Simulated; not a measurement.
**SrSi (slab): density, localisation and related maps**

```yaml
crystal:
  lattice:
    - [4.00216, 0.00000, 0.00000]
    - [0.00000, 4.74732, 0.00000]
    - [0.00000, 0.00000, 23.77129]
  atoms:
    - { symbol: Sr, position: [0.25000, 0.00000, 0.31716] }
    - { symbol: Si, position: [0.75000, 0.50000, 0.35106] }
    - { symbol: Si, position: [0.25000, 0.50000, 0.41179] }
    - { symbol: Sr, position: [0.75000, 0.00000, 0.44820] }
    - { symbol: Sr, position: [0.25000, 0.50000, 0.55180] }
    - { symbol: Si, position: [0.75000, 0.00000, 0.58821] }
    - { symbol: Si, position: [0.25000, 0.00000, 0.64894] }
    - { symbol: Sr, position: [0.75000, 0.50000, 0.68284] }
```

Method: DFT PBEsol, scalar-relativistic, plane waves, PAW.

Core electrons are frozen (PAW), and the valence fields are smoothed inside the atomic spheres.

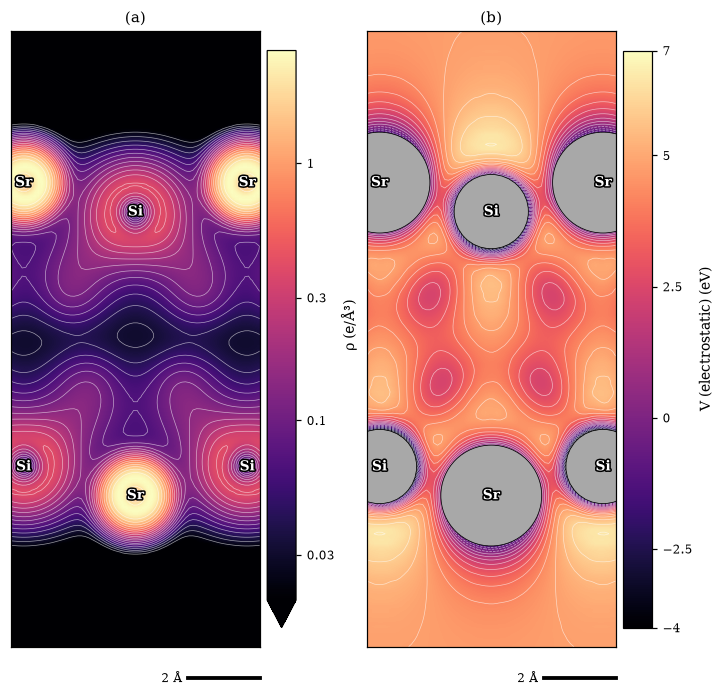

Figure 1. (a) valence electron density; (b) electrostatic potential energy of an electron on the (110) plane of the calculation cell, a cut from vacuum to vacuum. Grey discs cover the atomic cores in the potential map.

Describe what can be read from this map.

Answer.
- The plane passes through Sr and Si nuclei.
- Sr–Si (3.21 Å): the density is about 0.14 e/Å³ at the midpoint.
- The density dies away to nearly zero in the vacuum.

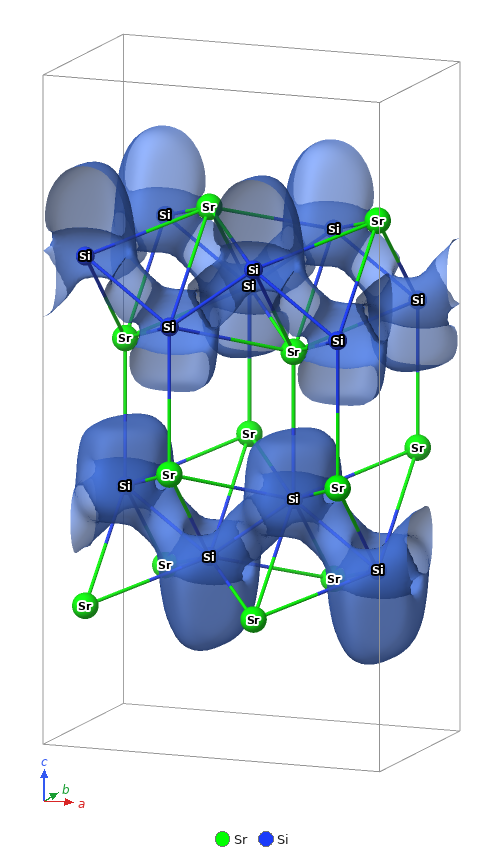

Figure 2. Isosurface of the electron localisation function at 0.7 (blue), seen slightly off an axis. Core shells and regions of very low density are left out. Sticks mark near contacts.

Describe the localisation domains.

Answer. The surface consists of channels that run through the cell in one direction, counted in one cell of 8 atoms. Counts are for one cell; the picture repeats the cell along the surface. Along the contacts the grid gives the following. Si–Si (2.47 Å): the ELF peaks at about 0.85 between the atoms. Sr–Si (3.21 Å): the ELF peaks at about 0.80 in the valence shell of Si, 1.0 Å from its nucleus, and drops to about 0.10 between the two atoms.

Does the calculation make it a metal, or give it a gap?

Answer. It has no gap at the Fermi level at this level of theory.

Time and hardware: the PBEsol relaxation behind this (8 atoms in its input) took 1.7 min on one thread (processor not recorded). The command was `dft run input.yaml --threads 1 --pin off --max-ram 3072MiB --backend cpu --events-out ev --progress --plain --runs-dir out`. The program was a development build.
